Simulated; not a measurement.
Run report: FeSi2, single-point calculation

- system: FeSi2 (3 atoms in the cell)
- method: DFT, PBE, PAW with the program's default frozen-core files, scalar-relativistic, spin-polarised

The structure derives from an entry of the Crystallography Open Database. It belongs to a series of runs on one base structure; here: collinear moments without spin-orbit coupling, PAW files. Figures and captions count atoms from 1; the log counts them from 0 in places.

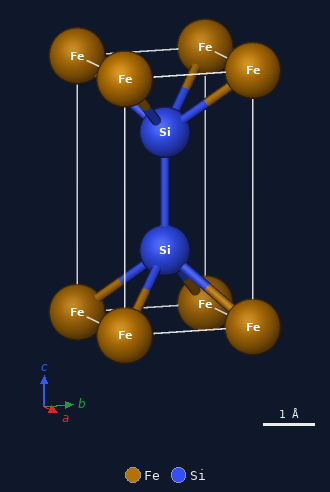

Figure 1. The input geometry (ball-and-stick view of the cell of the calculation, seen slightly off an axis).

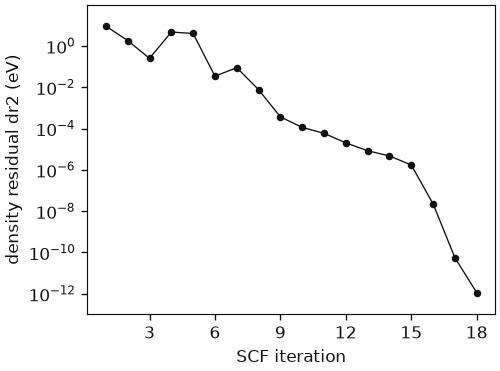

Figure 2. Convergence of the self-consistent field: density residual dr2 against the SCF iteration. The residual falls unevenly and jumps up by a factor of two or more 2 times on the way down.

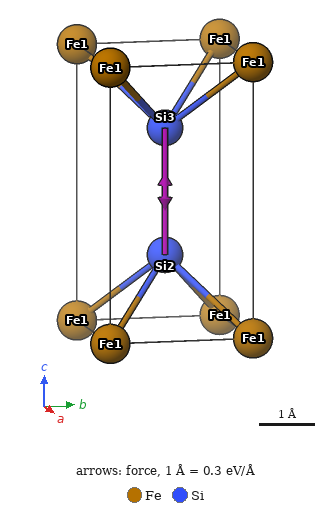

Figure 3. Forces on the atoms as pink arrows (ball-and-stick view of the cell of the calculation, seen slightly off an axis; atoms are numbered from 1 in the order of the input). The largest act on Si2, Si3 (0.46 eV/Å). The geometry is not a stationary point of this energy.

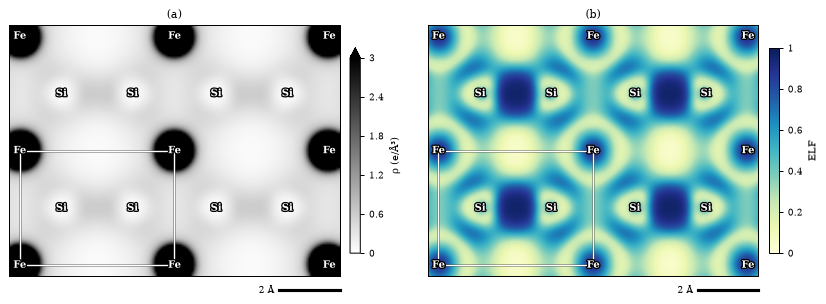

Figure 4. (a) valence electron density; (b) electron localisation function on the (110) plane of the conventional cell. Fe–Si (2.35 Å): ρ is about 0.46 e/Å³ halfway; the ELF is about 0.45 at the midpoint. Si–Si (2.36 Å): the density is about 0.59 e/Å³ at the midpoint, a local maximum along the line; the ELF peaks at about 0.95 between the atoms (a covalent bond). Away from the nuclei the density in this plane falls to 0.06 e/Å³ at its lowest. The strong features right at Fe lie inside the PAW spheres (semicore, d or f shells) and say nothing about bonding. The fields are those of the smooth PAW valence density.

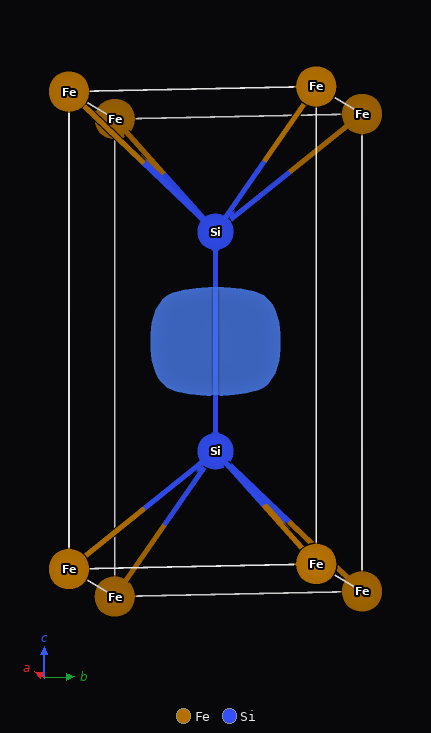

Figure 5. Isosurface of the ELF at 0.75 (blue), seen at an oblique angle. Core shells and regions of very low density are left out. Sticks mark near contacts. The outline is the cell set on symmetry axes. Values along the shortest contacts: Fe–Si (2.35 Å): the ELF is about 0.45 at the midpoint.

The input and output of the run follow.

The input:
```yaml
crystal:
  lattice:
    - [2.684, 0.0, 0.0]
    - [0.0, 2.684, 0.0]
    - [0.0, 0.0, 5.128]
  atoms:
    - { symbol: Fe, position: [0.0, 0.0, 0.0], spin: 3.0 }
    - { symbol: Si, position: [0.5, 0.5, 0.27] }
    - { symbol: Si, position: [0.5, 0.5, 0.73] }
magnetization:
  spin_polarized: true
kpoints:
  mp_grid: { grid: [10, 10, 5] }
scf:
  occupations: { method: fermi_dirac, width: 0.05 }
  lower_state_search: "off"
hamiltonian:
  xc: pbe
  pseudopotentials: { kind: paw }
output:
  forces: true
  stress: true
  eigenvalues: true
  write_density: true
  write_potential: true
  elf: true
  volumetric_format: npy
```

Run as:
```bash
dft run input.yaml --threads 2 --pin off --max-ram 6144MiB --backend cpu --events-out ev --progress --plain --runs-dir out
```

What the program printed:
```
Engine: dft, x86_64-unknown-linux-gnu
Pseudopotentials: kind: paw
Pseudopotential: Fe, paw, valence charge 16, recommended cutoff 420 eV (normal), Fe.paw
Pseudopotential: Si, paw, valence charge 4, recommended cutoff 420 eV (normal), Si.paw
Functional definition: PBE
  parameter kappa = 0.804
  parameter beta = 0.06672455060314922
  exchange = pbe_x(kappa = kappa, mu = beta*pi^2/3)
  correlation = pbe_c(beta = beta)
Crystal: 3 atoms, lattice volume = 36.941 Å³
Basis set: ecut = 420 eV, 741 PW (Γ), exchange–correlation on 36×36×72 points (8 copies of the dense FFT grid, shifted against one another)
Bands: 18, of which v1, the nominal top of the filled ones, is band 12 counted from 1 (11 counted from 0)
Symmetry: 16 space group operations
Space group: P4/mmm (ITA 123), of the structure as read, at distance tolerance 3.3e-5 Å
Magnetic group: BNS 123.339 (UNI 999), of the structure as read, at distance tolerance 3.3e-5 Å
k-points: 63 of 500
Non-local potential: Fe, projectors of the file, l = 0: 3, l = 1: 2, l = 2: 3, l = 3: 1
Non-local potential: Si, projectors of the file, l = 0: 2, l = 1: 2, l = 2: 2
PAW form: soft (Blöchl's): semilocal exchange-correlation on the pseudo side does not see the compensation charge
PAW one-centre angular grid: Fe, 590 points (default); XC on 64 Gauss nodes
PAW one-centre angular grid: Si, 110 points (default); XC on 64 Gauss nodes
Initial density: superposition of atomic densities (chi_scale 0.1, normalization cell)
Starting moments: Σ|m| = 3 μB on 1 of 3 sites
Initial wavefunctions: pseudopotential atomic-orbital guess
Functional: x = pbe(κ = 0.804, μ = 0.2195149727645171), c = pbe(β = 0.06672455060314922)
SCF iter   1: F=—  HF=-5753.706945 eV  |F-HF|=—  |Δ(HF+E_count)|=         —  Δρ=1.44e-1 (↑6.10e-2 ↓1.44e-1)  dr2=9.10e0  dr2_m=3.27e0  M=1.006 μB ∫|m|=1.403 μB  β_m=0.30  ethr=3.10e-3  ⟨swp⟩=5.9  Hψ=11438  notcnv=0
preconditioner: auto → none  [metal: Δε(μ)=0.017 eV  Ē_g=9.570 eV  σ=0.050 eV  W_gap=0.08  n_scr=8 (ndim 8)  ℏωp=24.4 eV  f_vac=0.000  D(μ)=1.10/eV (n_scr^D=2)  sad-step TF]
SCF iter   2: F=—  HF=-5752.983749 eV  |F-HF|=—  |Δ(HF+E_count)|=   7.23e-1  Δρ=1.11e-1 (↑1.11e-1 ↓6.48e-2)  dr2=1.82e0  dr2_m=2.37e0  M=1.218 μB ∫|m|=1.714 μB  β_m=0.30  ethr=3.10e-3  ⟨swp⟩=3.3  Hψ=5234  notcnv=0  defer=149
Mixer restart at iter 2: flushing history
spin-set hold released at iteration 2 (the charge has settled, or the pull on large starting moments outlasts its swing): the magnetisation degrees of freedom join the quasi-Newton model from the next iteration; the mixer history was flushed
SCF iter   3: F=—  HF=-5752.682288 eV  |F-HF|=—  |Δ(HF+E_count)|=   3.01e-1  Δρ=6.91e-2 (↑6.91e-2 ↓6.35e-2)  dr2=2.50e-1  dr2_m=1.43e0  M=1.125 μB ∫|m|=1.597 μB  β_m=0.53  ethr=3.10e-3  ⟨swp⟩=2.8  Hψ=4791  notcnv=0  defer=151
SCF iter   4: F=—  HF=-5753.436748 eV  |F-HF|=—  |Δ(HF+E_count)|=   7.54e-1  Δρ=1.14e-1 (↑1.14e-1 ↓1.51e-2)  dr2=4.70e0  dr2_m=1.04e0  M=0.530 μB ∫|m|=1.039 μB  β_m=0.30  ethr=1.04e-3  ⟨swp⟩=3.3  Hψ=4743  notcnv=0  defer=151  recentre
SCF iter   5: F=—  HF=-5753.319872 eV  |F-HF|=—  |Δ(HF+E_count)|=   1.17e-1  Δρ=9.20e-2 (↑1.54e-2 ↓9.20e-2)  dr2=4.00e0  dr2_m=8.83e-1  M=0.681 μB ∫|m|=1.074 μB  β_m=0.12  ethr=1.04e-3  ⟨swp⟩=3.1  Hψ=5936  notcnv=0  defer=126
SCF iter   6: F=—  HF=-5753.154255 eV  |F-HF|=—  |Δ(HF+E_count)|=   1.66e-1  Δρ=3.15e-2 (↑3.15e-2 ↓3.12e-2)  dr2=3.40e-2  dr2_m=3.20e-1  M=0.286 μB ∫|m|=0.653 μB  β_m=0.33  ethr=1.04e-3  ⟨swp⟩=3.0  Hψ=4445  notcnv=0  defer=149
SCF iter   7: F=—  HF=-5753.231163 eV  |F-HF|=—  |Δ(HF+E_count)|=   7.69e-2  Δρ=1.72e-2 (↑1.72e-2 ↓8.90e-3)  dr2=8.84e-2  dr2_m=3.84e-2  M=0.060 μB ∫|m|=0.103 μB  β_m=0.38  ethr=1.41e-4  ⟨swp⟩=2.8  Hψ=4801  notcnv=0  defer=144
SCF iter   8: F=—  HF=-5753.239946 eV  |F-HF|=—  |Δ(HF+E_count)|=   8.78e-3  Δρ=3.67e-3 (↑2.06e-3 ↓3.67e-3)  dr2=7.59e-3  dr2_m=1.40e-3  M=0.146 μB ∫|m|=0.236 μB  β_m=0.48  ethr=1.41e-4  ⟨swp⟩=2.3  Hψ=3596  notcnv=0  defer=127
SCF iter   9: F=—  HF=-5753.241201 eV  |F-HF|=—  |Δ(HF+E_count)|=   1.26e-3  Δρ=1.71e-3 (↑8.03e-4 ↓1.71e-3)  dr2=3.66e-4  dr2_m=4.99e-4  M=0.139 μB ∫|m|=0.208 μB  β_m=0.53  ethr=3.16e-5  ⟨swp⟩=1.5  Hψ=2340  notcnv=0  defer=127
SCF iter  10: F=—  HF=-5753.241899 eV  |F-HF|=—  |Δ(HF+E_count)|=   6.98e-4  Δρ=9.72e-4 (↑2.67e-4 ↓9.72e-4)  dr2=1.13e-4  dr2_m=9.46e-5  M=0.124 μB ∫|m|=0.171 μB  β_m=0.73  ethr=1.53e-6  ⟨swp⟩=2.1  Hψ=3139  notcnv=0  defer=127
SCF iter  11: F=—  HF=-5753.242005 eV  |F-HF|=—  |Δ(HF+E_count)|=   1.06e-4  Δρ=6.76e-4 (↑1.70e-4 ↓6.76e-4)  dr2=5.84e-5  dr2_m=4.96e-5  M=0.119 μB ∫|m|=0.162 μB  β_m=0.87  ethr=4.71e-7  ⟨swp⟩=2.6  Hψ=3145  notcnv=0  defer=127
SCF iter  12: F=—  HF=-5753.242105 eV  |F-HF|=—  |Δ(HF+E_count)|=   1.00e-4  Δρ=4.13e-4 (↑6.70e-5 ↓4.13e-4)  dr2=2.01e-5  dr2_m=1.67e-5  M=0.111 μB ∫|m|=0.148 μB  β_m=0.90  ethr=2.43e-7  ⟨swp⟩=2.5  Hψ=3643  notcnv=0  defer=127
SCF iter  13: F=—  HF=-5753.242146 eV  |F-HF|=—  |Δ(HF+E_count)|=   4.13e-5  Δρ=1.90e-4 (↑1.90e-4 ↓1.45e-4)  dr2=8.34e-6  dr2_m=7.00e-6  M=0.104 μB ∫|m|=0.139 μB  β_m=0.74  ethr=8.39e-8  ⟨swp⟩=2.0  Hψ=3632  notcnv=0  defer=127
SCF iter  14: F=—  HF=-5753.242159 eV  |F-HF|=—  |Δ(HF+E_count)|=   1.27e-5  Δρ=1.24e-4 (↑1.24e-4 ↓4.53e-5)  dr2=4.69e-6  dr2_m=2.05e-6  M=0.097 μB ∫|m|=0.130 μB  β_m=0.64  ethr=3.47e-8  ⟨swp⟩=2.0  Hψ=3627  notcnv=0  defer=127
SCF iter  15: F=—  HF=-5753.242163 eV  |F-HF|=—  |Δ(HF+E_count)|=   3.56e-6  Δρ=6.13e-5 (↑1.52e-5 ↓6.13e-5)  dr2=1.71e-6  dr2_m=3.15e-7  M=0.093 μB ∫|m|=0.124 μB  β_m=0.58  ethr=1.96e-8  ⟨swp⟩=2.4  Hψ=3603  notcnv=0  defer=127
iter 16 did not close the SCF: its close was put off for a magnetic moment that had not settled (scf_convergence_deferred on its scf_iter line)
SCF iter  16: F=-5753.242163 eV  HF=-5753.242163 eV  |F-HF|=6.15e-9  |Δ(HF+E_count)|=   5.84e-7  Δρ=1.27e-5 (↑6.25e-6 ↓1.27e-5)  dr2=2.23e-8  dr2_m=2.88e-8  M=0.091 μB ∫|m|=0.121 μB  β_m=0.79  ethr=4.17e-10  ⟨swp⟩=11.3  Hψ=16206  notcnv=0
iter 17 did not close the SCF: its close was put off for a magnetic moment that had not settled (scf_convergence_deferred on its scf_iter line)
SCF iter  17: F=-5753.242163 eV  HF=-5753.242163 eV  |F-HF|=6.24e-10  |Δ(HF+E_count)|=   7.80e-8  Δρ=1.63e-6 (↑1.63e-6 ↓1.55e-6)  dr2=5.52e-11  dr2_m=8.18e-10  M=0.090 μB ∫|m|=0.120 μB  β_m=0.90  ethr=9.30e-11  ⟨swp⟩=5.9  Hψ=12660  notcnv=0
SCF iter  18: F=-5753.242163 eV  HF=-5753.242163 eV  |F-HF|=9.09e-12  |Δ(HF+E_count)|=   2.19e-9  Δρ=1.50e-7 (↑1.50e-7 ↓1.42e-7)  dr2=1.12e-12  dr2_m=6.78e-12  M=0.090 μB ∫|m|=0.120 μB  ethr=1.00e-12  ⟨swp⟩=4.4  Hψ=11457  notcnv=0
SCF 1 converged in 18 iterations: F = -5753.242163 eV  dr2 = 1.12e-12
  greatest PAW one-centre occupation: 1.000 electrons in one spin orbital (limit 2), on the Fe atom at site 0 (counted from 0), in its partial waves of l = 1
SCF converged after 18 iterations
Magnetization: 0.0903 μB (12.0452 up, 11.9548 down)
Absolute magnetization: 0.1202 μB (∫|ρ↑−ρ↓|, with the PAW one-centre terms)
Spin contamination: 0.0009 ħ² per cell (⟨S²⟩ above its minimum at these occupations)
Per-site moments (μB) at R_I (Å): [(0.09666977697603978, 0.9690620106118083), (-0.0022752711572159357, 0.9690620106118083), (-0.0022752711572159245, 0.9690620106118083)]
Free energy (F): -5753.242163 eV
Harris-Foulkes:  -5753.242163 eV  (|F-HF|=9.09e-12)
Internal energy: -5753.233022 eV  (E = F + TS)
E sigma→0 (E₀):  -5753.237593 eV
Entropy (-TS):   -0.009142 eV (-3.047 meV/atom)
Fermi energy:    14.381808 eV
--- Per-component energies (eV) ---
  E_band       = -223.568500
  E_kinetic    = 447.976134
  E_local      = -3523.504085  (includes V_loc(G=0)·N_el)
  E_nonlocal   = 262.496079
  E_hartree    = 1571.835384
  E_xc         = -234.144523
  E_vxc        = -253.364486  (∫ρ·V_xc dr)
  E_paw        = -2389.788615  (= ΣΔE_a)
  E_vpaw       = -300.843794  (= ΣTr[D̂ρ^β])
  E_aug_tail   = 0.000809  (compensation charges beyond the density's cutoff)
  E_ewald      = -1888.104205
  E_smearing   = -0.009142  (= −TS)
  E_closure    = -0.000000  (closes the sum)
  Σ components = -5753.242163   (vs F -5753.242163, Δ=0.00e0)
--- Forces (eV/Å), atoms counted from 1 ---
  atom   1  Fe    -0.00000000     0.00000000     0.00000000
  atom   2  Si    -0.00000000     0.00000000     0.46220869
  atom   3  Si    -0.00000000     0.00000000    -0.46220869
  max |Σ_I F_I| component: 6.94e-18 eV/Å
--- Stress (GPa, compression-positive) ---
        4.428045       0.000000       0.000000
        0.000000       4.428045       0.000000
        0.000000       0.000000       2.069865
  P = ⅓ Tr σ = 3.6420 GPa (36.420 kbar)
--- Band table (eV; the first three rows and the last of 126) ---
  k-point 0 ↑: bands = ["-72.7908", "-38.9207", "-38.9207", "-38.7568", "0.3751", "5.1349", "6.3732", "10.6978", "12.6725", "12.8093", "12.8093", "13.6651", "18.9129", "18.9129", "20.7974", "21.5106", "22.3397", "22.4411"]
  k-point 1 ↑: bands = ["-72.7908", "-38.9207", "-38.9207", "-38.7568", "0.5967", "3.8273", "7.9037", "10.7039", "12.5724", "12.7940", "12.7940", "13.6652", "18.9186", "19.1618", "19.1618", "21.1358", "22.7760", "22.7760"]
  k-point 2 ↑: bands = ["-72.7908", "-38.9207", "-38.9207", "-38.7568", "1.2403", "2.3996", "9.7521", "10.7139", "12.1638", "12.7697", "12.7697", "13.6655", "17.0785", "19.8020", "19.8020", "20.7658", "21.4170", "21.4170"]
  k-point 62 ↓: bands = ["-72.6484", "-38.9076", "-38.9076", "-38.6501", "6.8106", "9.0964", "9.0964", "9.9580", "10.9219", "10.9219", "12.5540", "14.6744", "14.9618", "14.9618", "15.6943", "16.9103", "18.2688", "18.5766"]
```

File rho_z.tsv:
```
# z_ang	rho[e/angstrom^3]	rho_spin[e/angstrom^3]
# format = dft-planar-average/11
# lattice	2.684000000	0.000000000	0.000000000
# lattice	0.000000000	2.684000000	0.000000000
# lattice	0.000000000	0.000000000	5.128000000
# sites	3
# site	26	0.000000000	0.000000000	0.000000000
# site	14	1.342000000	1.342000000	1.384560000
# site	14	1.342000000	1.342000000	3.743440000
0.000000	2.743083e0	2.374222e-2
0.142444	2.467113e0	1.840983e-2
0.284889	1.829182e0	9.016431e-3
0.427333	1.187814e0	3.441412e-3
0.569778	7.522255e-1	1.297575e-3
0.712222	5.297848e-1	1.642750e-4
0.854667	4.391896e-1	-4.831750e-4
0.997111	3.937265e-1	-7.380426e-4
1.139556	3.566032e-1	-7.935989e-4
1.282000	3.233987e-1	-6.686539e-4
1.424444	2.933629e-1	-4.348892e-4
1.566889	2.697878e-1	-1.386542e-4
1.709333	2.539368e-1	1.347118e-4
1.851778	2.446523e-1	3.469829e-4
1.994222	2.364437e-1	4.783103e-4
2.136667	2.260102e-1	5.602209e-4
2.279111	2.139754e-1	6.030411e-4
2.421556	2.048161e-1	6.291983e-4
2.564000	2.012827e-1	6.341180e-4
2.706444	2.048161e-1	6.291983e-4
2.848889	2.139754e-1	6.030411e-4
2.991333	2.260102e-1	5.602209e-4
3.133778	2.364437e-1	4.783103e-4
3.276222	2.446523e-1	3.469829e-4
3.418667	2.539368e-1	1.347118e-4
3.561111	2.697878e-1	-1.386542e-4
3.703556	2.933629e-1	-4.348892e-4
3.846000	3.233987e-1	-6.686539e-4
3.988444	3.566032e-1	-7.935989e-4
4.130889	3.937265e-1	-7.380426e-4
4.273333	4.391896e-1	-4.831750e-4
4.415778	5.297848e-1	1.642750e-4
4.558222	7.522255e-1	1.297575e-3
4.700667	1.187814e0	3.441412e-3
4.843111	1.829182e0	9.016431e-3
4.985556	2.467113e0	1.840983e-2
```

File v_z.tsv:
```
# z_ang	v_es[eV]	v_tot_up[eV]	v_tot_dn[eV]
# format = dft-planar-average/11
# xc	pbe
# density_cutoff_ev	1680
# datasets	Fe=:simpson_from_first_knot:soft	Si=:simpson_from_first_knot:soft
# lattice	2.684000000	0.000000000	0.000000000
# lattice	0.000000000	2.684000000	0.000000000
# lattice	0.000000000	0.000000000	5.128000000
# sites	3
# site	26	0.000000000	0.000000000	0.000000000
# site	14	1.342000000	1.342000000	1.384560000
# site	14	1.342000000	1.342000000	3.743440000
0.000000	-1.009482e0	-1.553639e1	-1.550202e1
0.142444	-5.900783e-1	-1.499514e1	-1.496759e1
0.284889	5.614430e-1	-1.352514e1	-1.351291e1
0.427333	2.166755e0	-1.146827e1	-1.146938e1
0.569778	3.718880e0	-9.416922e0	-9.424258e0
0.712222	4.321285e0	-8.309558e0	-8.317904e0
0.854667	3.595461e0	-8.821814e0	-8.830733e0
0.997111	1.890028e0	-1.067172e1	-1.068332e1
1.139556	6.132369e-2	-1.266092e1	-1.267562e1
1.282000	-1.106224e0	-1.379630e1	-1.381104e1
1.424444	-1.251857e0	-1.369188e1	-1.370373e1
1.566889	-2.143818e-1	-1.218618e1	-1.219304e1
1.709333	1.933061e0	-9.390304e0	-9.390782e0
1.851778	4.919178e0	-5.658702e0	-5.652506e0
1.994222	8.264326e0	-1.756900e0	-1.745140e0
2.136667	1.126151e1	1.539812e0	1.556334e0
2.279111	1.327825e1	3.818375e0	3.840941e0
2.421556	1.438022e1	5.085376e0	5.113741e0
2.564000	1.475527e1	5.517031e0	5.548065e0
2.706444	1.438022e1	5.085376e0	5.113741e0
2.848889	1.327825e1	3.818375e0	3.840941e0
2.991333	1.126151e1	1.539812e0	1.556334e0
3.133778	8.264326e0	-1.756900e0	-1.745140e0
3.276222	4.919178e0	-5.658702e0	-5.652506e0
3.418667	1.933061e0	-9.390304e0	-9.390782e0
3.561111	-2.143818e-1	-1.218618e1	-1.219304e1
3.703556	-1.251857e0	-1.369188e1	-1.370373e1
3.846000	-1.106224e0	-1.379630e1	-1.381104e1
3.988444	6.132369e-2	-1.266092e1	-1.267562e1
4.130889	1.890028e0	-1.067172e1	-1.068332e1
4.273333	3.595461e0	-8.821814e0	-8.830733e0
4.415778	4.321285e0	-8.309558e0	-8.317904e0
4.558222	3.718880e0	-9.416922e0	-9.424258e0
4.700667	2.166755e0	-1.146827e1	-1.146938e1
4.843111	5.614430e-1	-1.352514e1	-1.351291e1
4.985556	-5.900783e-1	-1.499514e1	-1.496759e1
```

Summary:

| quantity | value |
| --- | --- |
| outcome | converged |
| space group (tolerance 0.01 Å) | P4/mmm (123) |
| electrons treated | 24 |
| free energy | −5753.2422 eV |
| Fermi energy | 14.382 eV |
| net moment of the cell | 0.09 μB |
| integrated absolute moment | 0.12 μB |
| pressure | 3.64 GPa |
| largest force (length of the vector) | 0.462 eV/Å |
| hardware | 2 threads of Intel Xeon (Sapphire Rapids), 64 GiB of memory available, shared host |
| wall time | 4 s (CPU time 7.2 s) |
| peak memory | 0.41 GiB |
